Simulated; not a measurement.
## Geometry relaxation, with input and output: Rb

The run: geometry relaxation of Rb (4 atoms in the cell). Method and program: DFT PBEsol, scalar-relativistic, plane waves, PAW, no spin polarisation.

The structure derives from an entry of the Crystallography Open Database. It belongs to a series of runs on one base structure; here: uniaxial strain along a, b, c and atoms relaxed: +1.5 %.

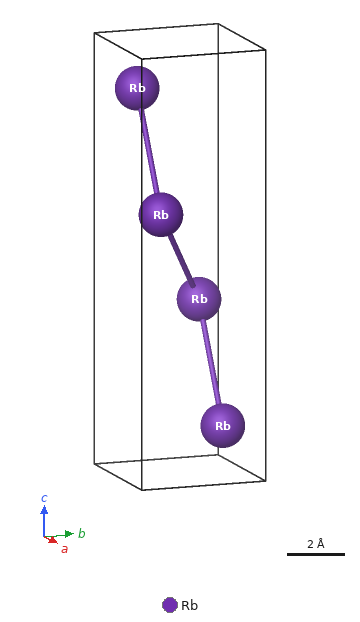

**Figure 1.** The structure as given in the input (ball-and-stick view of the cell of the calculation, seen slightly off an axis). An atom can appear more than once, as a periodic image. Near neighbours in the periodic cell (some may lie outside the picture): Rb has 10 Rb at 4.68 to 5.02 Å.

**Key numbers**

| quantity | value |
| --- | --- |
| outcome | converged |
| space group (tolerance 0.01 Å) | Cmcm (63) |
| electrons treated | 36 |
| free energy | −12867.8565 eV |
| Fermi energy | 1.944 eV |
| gap on the k-point mesh | none (metallic) |
| pressure | −0.02 GPa |
| final volume | 358.76 Å³ |
| largest force (length of the vector) at the end | 0.001 eV/Å |
| final cell | a = 4.911 Å, b = 4.677 Å, c = 15.617 Å, α = 90.00°, β = 90.00°, γ = 90.00° |
| hardware | 1 thread of Arm Neoverse V1, 24 GiB of memory available, shared host |
| wall time | 2.1 min |
| peak memory | 1.1 GiB |

**Input**
```yaml
crystal:
  lattice:
    - [4.9112511701, 0.0, 0.0]
    - [0.0, 4.6773802746, 0.0]
    - [0.0, 0.0, 15.6174258927]
  atoms:
    - { symbol: Rb, position: [0.2503903452, 0.25, 0.8813886927] }
    - { symbol: Rb, position: [0.2496096548, 0.75, 0.3813886927] }
    - { symbol: Rb, position: [0.7503903452, 0.25, 0.6186113073] }
    - { symbol: Rb, position: [0.7496096548, 0.75, 0.1186113073] }
basis:
  ecutwfc: 420
kpoints:
  mp_grid: { grid: [12, 12, 4] }
hamiltonian:
  xc: pbesol
scf:
  occupations: { method: gaussian, width: 0.1 }
output:
  forces: true
  stress: true
  eigenvalues: true
  write_density: true
  write_potential: true
  elf: true
  volumetric_format: npy
relax:
  adjacent_minimum: "off"
  f_tol: 0.008
  max_steps: 40
  cell: { stress_tol: 0.015, fix: [a, angles] }
```

Launch command:
```bash
dft run input.yaml --threads 1 --pin off --max-ram 2560MiB --backend cpu --events-out ev --progress --plain --runs-dir out
```

**Log**
```
Engine: dft, aarch64-unknown-linux-gnu
Pseudopotentials: kind: paw
Pseudopotential: Rb, paw, valence charge 9, recommended cutoff 420 eV (normal), Rb.paw
Functional definition: PBEsol
  exchange = pbesol_x
  correlation = pbesol_c
Crystal: 4 atoms, lattice volume = 358.760 Å³
Basis set: ecut = 420 eV, 7031 PW (Γ), exchange–correlation on 72×64×216 points (8 copies of the dense FFT grid, shifted against one another)
Bands: 22, of which v1, the nominal top of the filled ones, is band 18 counted from 1 (17 counted from 0)
Symmetry: 8 space group operations
Space group: Pnma (ITA 62), of the structure as read, at distance tolerance 7.1e-5 Å
k-points: 147 of 576
Non-local potential: Rb, projectors of the file, l = 0: 3, l = 1: 2, l = 2: 2
PAW form: soft (Blöchl's): semilocal exchange-correlation on the pseudo side does not see the compensation charge
PAW frozen core: Rb, regenerated for the run's functional, and the local potential with it (the file was generated under x = pbe(κ = 0.804, μ = 0.2195149727645171), c = pbe(β = 0.06672455060314922))
PAW one-centre angular grid: Rb, 110 points (default); XC on 64 Gauss nodes
Initial density: superposition of atomic densities (neutral atoms: chi_scale 0, normalization atom), corrected by the library's trained network
Initial wavefunctions: pseudopotential atomic-orbital guess
Functional: x = pbesol(κ = 0.804, μ = 0.12345679012345678), c = pbesol(β = 0.046)
SCF iter   1: F=—  HF=-12867.857422 eV  |F-HF|=—  |Δ(HF+E_count)|=         —  Δρ=8.51e-4  dr2=1.03e-2  ethr=1.77e-3  ⟨swp⟩=7.6  Hψ=15271  notcnv=0
preconditioner: auto → Kerker (q_TF=auto, 1.860 Å⁻¹)  [metal: Δε(μ)=0.009 eV  Ē_g=1.644 eV  σ=0.100 eV  W_gap=0.05  n_scr=40 (ndim 8)  ℏωp=3.9 eV  f_vac=0.000  D(μ)=3.82/eV (n_scr^D=14)]
SCF iter   2: F=—  HF=-12867.856952 eV  |F-HF|=—  |Δ(HF+E_count)|=   4.70e-4  Δρ=5.04e-4  dr2=6.05e-3  ethr=2.85e-5  ⟨swp⟩=1.8  Hψ=5787  notcnv=0  defer=3
SCF iter   3: F=—  HF=-12867.856384 eV  |F-HF|=—  |Δ(HF+E_count)|=   5.68e-4  Δρ=2.34e-4  dr2=7.56e-4  ethr=1.68e-5  ⟨swp⟩=1.6  Hψ=3391  notcnv=0  defer=3
SCF iter   4: F=—  HF=-12867.856290 eV  |F-HF|=—  |Δ(HF+E_count)|=   9.44e-5  Δρ=9.71e-5  dr2=5.80e-5  ethr=2.10e-6  ⟨swp⟩=1.8  Hψ=3460  notcnv=0  defer=3
SCF iter   5: F=—  HF=-12867.856480 eV  |F-HF|=—  |Δ(HF+E_count)|=   1.90e-4  Δρ=2.96e-5  dr2=9.66e-6  ethr=1.61e-7  ⟨swp⟩=2.9  Hψ=5808  notcnv=0  defer=3
SCF iter   6: F=—  HF=-12867.856481 eV  |F-HF|=—  |Δ(HF+E_count)|=   7.16e-7  Δρ=1.78e-5  dr2=2.38e-6  ethr=2.68e-8  ⟨swp⟩=1.8  Hψ=4732  notcnv=0  defer=3
SCF iter   7: F=—  HF=-12867.856481 eV  |F-HF|=—  |Δ(HF+E_count)|=   1.60e-7  Δρ=3.96e-6  dr2=1.41e-7  ethr=6.61e-9  ⟨swp⟩=2.2  Hψ=5515  notcnv=0  defer=3
SCF iter   8: F=-12867.856481 eV  HF=-12867.856481 eV  |F-HF|=4.29e-10  |Δ(HF+E_count)|=   2.75e-8  Δρ=1.05e-6  dr2=5.15e-9  ethr=2.78e-10  ⟨swp⟩=11.8  Hψ=25475  notcnv=0
SCF 1 converged in 8 iterations: F = -12867.856481 eV  dr2 = 5.15e-9
  greatest PAW one-centre occupation: 0.975 electrons in one spin orbital (limit 2), on the Rb atom at site 3 (counted from 0), in its partial waves of l = 0
relax step   1: F+E_penalty+E_count = -12867.85648071 eV  Δ(F+E_penalty+E_count) = +0.000e0 eV  max|allowed force component| = 7.751e-4 eV/Å  Δτ_max = 0.0000 Å  P = -0.024 GPa  Ω = 358.760 Å³  fix = [a, alpha, beta, gamma]  reactions: a -0.063 GPa  (8 SCF iters, dr2 threshold 1.00e-7 eV, accepted)
Initial density: handed on by an earlier stage of this run
Initial wavefunctions: pseudopotential atomic-orbital guess (no wavefunctions were taken with the density)
iter 1 solved again at ethr=5.47e-7 eV; its pass at ethr=3.10e-3 eV (dr2=1.97e-4 eV) is discarded
SCF iter   1: F=—  HF=-12867.856303 eV  |F-HF|=—  |Δ(HF+E_count)|=         —  Δρ=1.02e-6  dr2=4.91e-9  ethr=5.47e-7  ⟨swp⟩=4.1  Hψ=25729  notcnv=0
eigensolver tolerance schedule: the retry pair's looser diagonalisation over-reported the residual by 40087.12 of it (diagonalisation noise at an unbounded share of the residual, at the tolerance the schedule requests for it); recorded, not acted on — ethr = c·dr2/N_el stays at c = 1.0e-1
preconditioner: auto → Kerker (q_TF=auto, 1.860 Å⁻¹)  [metal: Δε(μ)=0.007 eV  Ē_g=1.646 eV  σ=0.100 eV  W_gap=0.04  n_scr=40 (ndim 8)  ℏωp=3.9 eV  f_vac=0.000  D(μ)=3.80/eV (n_scr^D=14)]
SCF iter   2: F=—  HF=-12867.856481 eV  |F-HF|=—  |Δ(HF+E_count)|=   1.78e-4  Δρ=9.63e-7  dr2=3.50e-9  ethr=1.37e-11  ⟨swp⟩=4.6  Hψ=10458  notcnv=0
SCF iter   3: F=—  HF=-12867.856481 eV  |F-HF|=—  |Δ(HF+E_count)|=  2.26e-10  Δρ=4.44e-7  dr2=1.30e-9  ethr=9.72e-12  ⟨swp⟩=1.0  Hψ=3278  notcnv=0
SCF iter   4: F=—  HF=-12867.856481 eV  |F-HF|=—  |Δ(HF+E_count)|=  2.75e-10  Δρ=1.70e-7  dr2=2.11e-10  ethr=3.60e-12  ⟨swp⟩=2.2  Hψ=5496  notcnv=0
SCF iter   5: F=—  HF=-12867.856481 eV  |F-HF|=—  |Δ(HF+E_count)|=  1.46e-11  Δρ=7.69e-8  dr2=1.45e-11  ethr=1.00e-12  ⟨swp⟩=1.4  Hψ=3333  notcnv=0
SCF iter   6: F=-12867.856481 eV  HF=-12867.856481 eV  |F-HF|=9.09e-12  |Δ(HF+E_count)|=  1.82e-12  Δρ=2.53e-8  dr2=2.60e-12  ethr=1.00e-12  ⟨swp⟩=6.4  Hψ=15558  notcnv=0
SCF 2 converged in 6 iterations: F = -12867.856481 eV  dr2 = 2.60e-12
relax step   2: F+E_penalty+E_count = -12867.85648071 eV  Δ(F+E_penalty+E_count) = -8.422e-10 eV  max|allowed force component| = 7.746e-4 eV/Å  Δτ_max = 0.0000 Å  P = -0.024 GPa  Ω = 358.760 Å³  fix = [a, alpha, beta, gamma]  reactions: a -0.063 GPa  stress off target by 5.77e-3 GPa on what of the cell is left free  SCF on the basis re-selected at this cell (its energy is not comparable with the rows above)  (6 SCF iters)
```

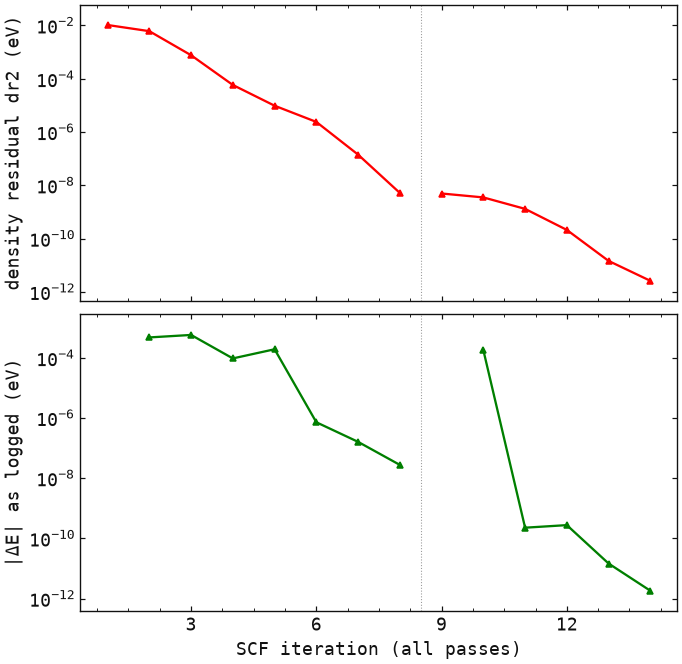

**Figure 2.** Convergence of the self-consistent field: density residual dr2 and size of the energy change against the SCF iteration. The dotted lines part the SCF passes of the relaxation: geometry steps, rejected trials and re-solves on a re-selected basis. The passes take 8 and 6 iterations.

```
basis re-selected at this cell: Δ(F+E_penalty+E_count) = -8.422e-10 eV, ΔP = -0.000 GPa vs the last step (what re-selecting the basis moved, of the pressure what is left beyond the Pulay correction that the steps carried, after the strain that the cell walked since its last selection, with what the two solves' SCF thresholds leave and, on support functions, any second-order correction that the steps lacked; it is no measure of the basis error at this ecutwfc). This SCF's stress stands 5.77e-3 GPa from its target on what of the cell is left free (relax.cell.stress_tol is 1.50e-2 GPa) and its largest allowed force component is 7.75e-4 eV/Å (relax.f_tol is 8.00e-3 eV/Å): within both
SCF converged after 6 iterations
Free energy (F): -12867.856481 eV
Harris-Foulkes:  -12867.856481 eV  (|F-HF|=9.09e-12)
Internal energy: -12867.837457 eV  (E = F + TS)
E sigma→0 (E₀):  -12867.846969 eV
Entropy (-TS):   -0.019024 eV (-4.756 meV/atom)
Fermi energy:    1.943527 eV
--- Per-component energies (eV) ---
  E_band       = -475.371252
  E_kinetic    = 763.243741
  E_local      = -2848.758455  (includes V_loc(G=0)·N_el)
  E_nonlocal   = 700.702263
  E_hartree    = 799.466770
  E_xc         = -510.912991
  E_vxc        = -536.954375  (∫ρ·V_xc dr)
  E_paw        = -10277.123871  (= ΣΔE_a)
  E_vpaw       = -152.537996  (= ΣTr[D̂ρ^β])
  E_aug_tail   = -0.000005  (compensation charges beyond the density's cutoff)
  E_ewald      = -1494.949592
  E_core_change = 0.494683  (= ΣΔE_core)
  E_smearing   = -0.019024  (= −TS)
  E_closure    = 0.000000  (closes the sum)
  Σ components = -12867.856481   (vs F -12867.856481, Δ=0.00e0)
--- Forces (eV/Å), atoms counted from 1 ---
  atom   1  Rb    -0.00029395     0.00000000     0.00077456
  atom   2  Rb     0.00029395     0.00000000     0.00077456
  atom   3  Rb    -0.00029395    -0.00000000    -0.00077456
  atom   4  Rb     0.00029395    -0.00000000    -0.00077456
  max |Σ_I F_I| component: 2.17e-19 eV/Å
--- Stress (GPa, compression-positive) ---
       -0.063127      -0.000000       0.000000
       -0.000000      -0.005771      -0.000000
        0.000000      -0.000000      -0.002122
  P = ⅓ Tr σ = -0.0237 GPa (-0.237 kbar)
--- Band table (eV; the first three rows and the last of 147) ---
  k-point 0: bands = ["-26.9421", "-26.9394", "-26.9394", "-26.9366", "-11.0935", "-11.0416", "-11.0330", "-11.0138", "-10.9977", "-10.9966", "-10.9951", "-10.9880", "-10.9805", "-10.9805", "-10.9794", "-10.9733", "-0.0553", "0.6267", "0.7702", "2.2651", "2.8327", "4.0716"]
  k-point 1: bands = ["-26.9419", "-26.9404", "-26.9383", "-26.9368", "-11.0893", "-11.0594", "-11.0150", "-11.0125", "-11.0036", "-10.9944", "-10.9908", "-10.9897", "-10.9838", "-10.9818", "-10.9788", "-10.9741", "-0.0063", "0.3723", "1.0930", "1.9747", "3.1148", "3.9472"]
  k-point 2: bands = ["-26.9413", "-26.9413", "-26.9374", "-26.9374", "-11.0773", "-11.0773", "-11.0089", "-11.0089", "-10.9964", "-10.9964", "-10.9924", "-10.9924", "-10.9854", "-10.9854", "-10.9761", "-10.9761", "0.1387", "0.1387", "1.5258", "1.5258", "3.5437", "3.5437"]
  k-point 146: bands = ["-26.9338", "-26.9338", "-26.9338", "-26.9338", "-11.0872", "-11.0872", "-11.0872", "-11.0872", "-11.0557", "-11.0557", "-11.0557", "-11.0557", "-11.0086", "-11.0086", "-11.0086", "-11.0086", "2.8594", "2.8594", "2.8594", "2.8594", "3.6218", "3.6218"]
--- Relaxed structure (1 steps of the walk, 1 accepted, 1 SCFs on fresh bases) ---
  F+E_penalty+E_count = -12867.85648071 eV   max|allowed force component| = 7.746e-4 eV/Å   (the final SCF, on the basis selected at the relaxed cell)
  cell:  # Å, volume = 358.7602 Å³
    - [4.9112511701, 0.0, 0.0]
    - [0.0, 4.6773802746, 0.0]
    - [0.0, 0.0, 15.6174258927]
  atoms:
    - { symbol: Rb, position: [0.2503903452, 0.25000000000000006, 0.8813886927000001] }
    - { symbol: Rb, position: [0.24960965480000002, 0.75, 0.38138869270000003] }
    - { symbol: Rb, position: [0.7503903452, 0.25000000000000006, 0.6186113073000001] }
    - { symbol: Rb, position: [0.7496096548000001, 0.75, 0.11861130730000001] }
```

**Trajectory as extended XYZ (Å, eV, eV/Å), 2 frames, from step=1 to step=2**
```
4
Lattice="4.9113 0.0000 0.0000 0.0000 4.6774 0.0000 0.0000 0.0000 15.6174" Properties=species:S:1:pos:R:3:forces:R:3 step=1 energy=-12867.85648 pressure_GPa=-0.02
Rb    1.2297    1.1693   13.7650   -0.0003   0.0000   0.0008
Rb    1.2259    3.5080    5.9563    0.0003   0.0000   0.0008
Rb    3.6854    1.1693    9.6611   -0.0003   0.0000  -0.0008
Rb    3.6815    3.5080    1.8524    0.0003   0.0000  -0.0008
4
Lattice="4.9113 0.0000 0.0000 0.0000 4.6774 0.0000 0.0000 0.0000 15.6174" Properties=species:S:1:pos:R:3:forces:R:3 step=2 energy=-12867.85648 pressure_GPa=-0.02
Rb    1.2297    1.1693   13.7650   -0.0003   0.0000   0.0008
Rb    1.2259    3.5080    5.9563    0.0003   0.0000   0.0008
Rb    3.6854    1.1693    9.6611   -0.0003   0.0000  -0.0008
Rb    3.6815    3.5080    1.8524    0.0003   0.0000  -0.0008
```

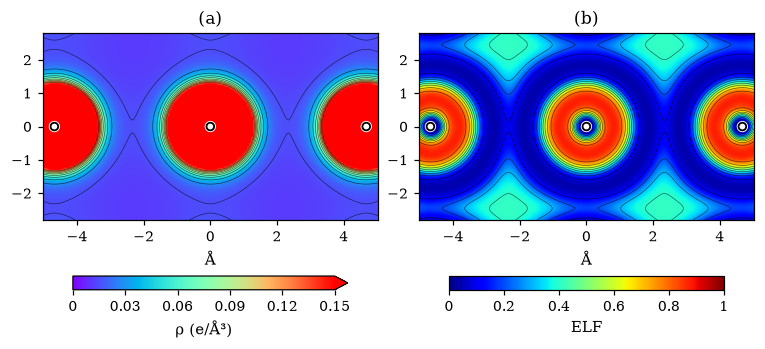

**Figure 3.** (a) valence pseudo-density; (b) electron localisation function on the (010) plane of the conventional cell. Circles mark the nuclei in the plane (Rb). Atoms in the plane: Rb. Rb–Rb (4.68 Å): ρ at the midpoint is about 0.02 e/Å³; the ELF is about 0.10 at the midpoint; no localised pair between them. Away from the nuclei the density in this plane falls to 0.01 e/Å³ at its lowest. The strong features right at Rb lie inside the PAW spheres (semicore, d or f shells) and say nothing about bonding. In a PAW calculation such maps are meaningful between the atoms, not at the nuclei.

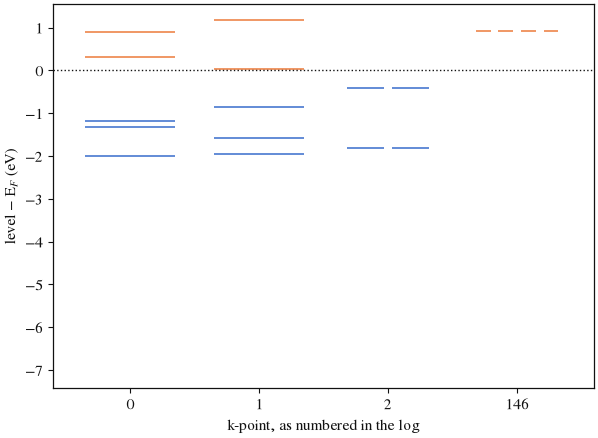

**Figure 4.** Kohn–Sham levels near the Fermi level (dotted) at the few k-points that the log prints; levels within 0.02 eV of each other stand side by side. The system is metallic on the full mesh.
